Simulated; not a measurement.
Consider GaAs.

Input

```
crystal:
  lattice:
    - [0.0, -2.82685, -2.82685]
    - [2.82685, 0.0, -2.82685]
    - [2.82685, -2.82685, 0.0]
  atoms:
    - { symbol: Ga, position: [0.0, 0.0, 0.0] }
    - { symbol: As, position: [0.75, 0.75, 0.75] }
basis:
  ecutwfc: 420
kpoints:
  mp_grid: { grid: [12, 12, 12] }
hamiltonian:
  xc: pbesol
scf:
  occupations: { method: gaussian, width: 0.02 }
output:
  forces: true
  stress: true
  eigenvalues: true
  write_density: true
  write_potential: true
  elf: true
  volumetric_format: npy
relax:
  adjacent_minimum: "off"
  f_tol: 0.005
  max_steps: 80
  cell: { stress_tol: 0.05 }
```

Command:

```sh
dft run input.yaml --threads 2 --pin off --max-ram 5120MiB --backend cpu --events-out ev --progress --plain --runs-dir out
```

Below, planes, directions and counts refer to the conventional cell (a = 5.66 Å, b = 5.66 Å, c = 5.66 Å, α = 90.00°, β = 90.00°, γ = 90.00°).

The fields are those of the relaxed geometry.

Space group F-43m.

Level of theory: DFT PBEsol, scalar-relativistic, plane waves, PAW.

Question: What will maps of the valence pseudo-density and electron localisation function show?

Answer: Ga–As (2.45 Å): the density is about 0.49 e/Å³ at the midpoint; the ELF peaks at about 0.80 between the atoms: localised, covalent bonding.

Question: Metal or insulator at this level of theory?

Answer: It is gapped, with a Kohn–Sham gap of 0.42 eV at the computed k-points, an upper bound to the gap of this method.

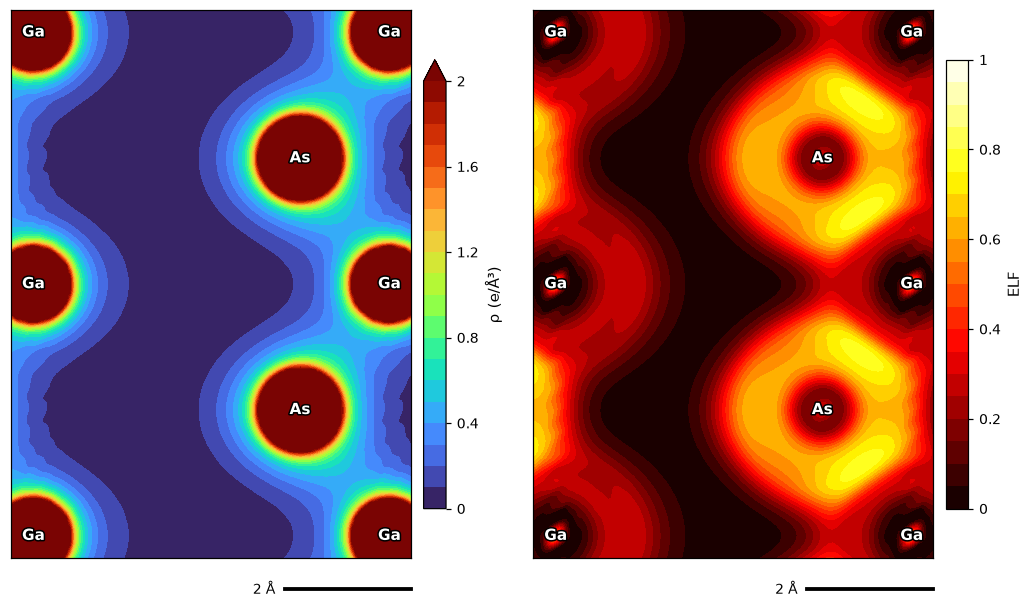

Computed valence pseudo-density and electron localisation function on the (110) plane of the conventional cell, in this order. 
